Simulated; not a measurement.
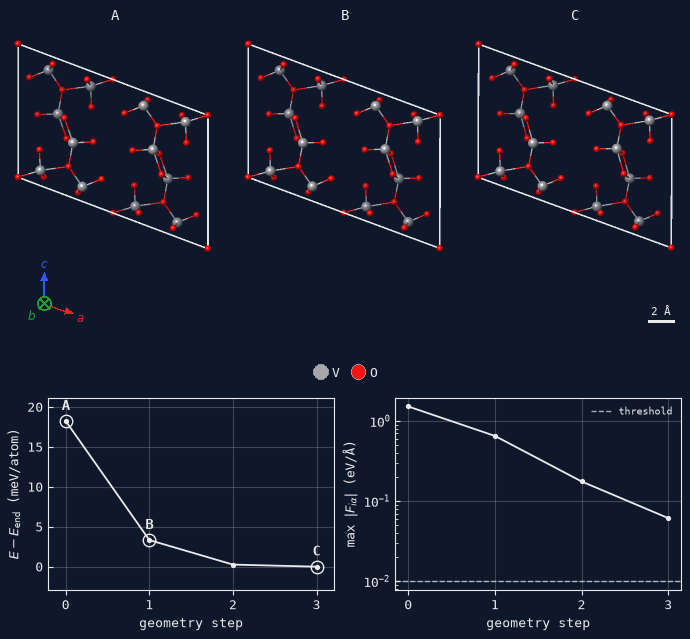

Frames of a relaxation of solid V₂O₅ (set up in C2/m), marked on the history of the run. A ball-and-stick model of the conventional cell (2 times the calculation's cell), seen along the b axis. Lengths and directions refer to the drawn axes.

Case: volume × 1.06, shape and atoms relaxed.

The calculation used DFT PBEsol, scalar-relativistic, plane waves, PAW. Settings: plane-wave cutoff 420 eV; k-point mesh 8 × 8 × 4; occupations gaussian; smearing width 0.02 eV; no spin polarisation; cell relaxed at fixed volume; force threshold 0.01 eV/Å; at most 30 steps.

### Describe the path.

The run was cut off at its time limit before it had confirmed the relaxation, so the last structure need not be the relaxed one. The largest moves relative to the cell, 0.16 Å, are those of O atoms. Largest moves by element: O 0.16 Å, V 0.09 Å. The drawn cell changes at constant volume: a 15.748 → 15.964 Å (+1.4 %), b 3.634 → 3.574 Å (−1.6 %), c 10.359 → 10.334 Å (−0.2 %), β 110.6° → 109.8°. Some distances before and after: O–V 1.615 → 1.582 Å, O–V 1.595 → 1.563 Å, O–V 1.910 → 1.880 Å, O–V 1.892 → 1.862 Å. Bond angles that change, for instance: O–V–O 97.6° → 102.2°, O–V–O 157.8° → 154.3°, O–V–O 170.9° → 174.4°. The space group stays C2/m (No. 12). The energy falls by 18.2 meV per atom in 3 geometry steps. Largest force component: 1.5 eV/Å at the start, 0.061 eV/Å at the end. The pressure goes from −9.74 to −2.24 GPa. The run took 3.4 min on 4 threads of Intel(R) Xeon(R) Platinum 8488C (Sapphire Rapids), on a shared host, peak memory 2 GiB. From step 0 to 1: O atoms move most (0.11 Å), energy −14.9 meV per atom. From step 1 to 3: O atoms move most (0.07 Å), energy −3.3 meV per atom.

| step | E − E(0), meV/atom | largest force component, eV/Å | pressure, GPa |
| --- | --- | --- | --- |
| 0 | 0.00 | 1.5213 | -9.74 |
| 1 | -14.90 | 0.6523 | -5.34 |
| 2 | -17.97 | 0.1762 | -2.20 |
| 3 | -18.23 | 0.0614 | -2.24 |
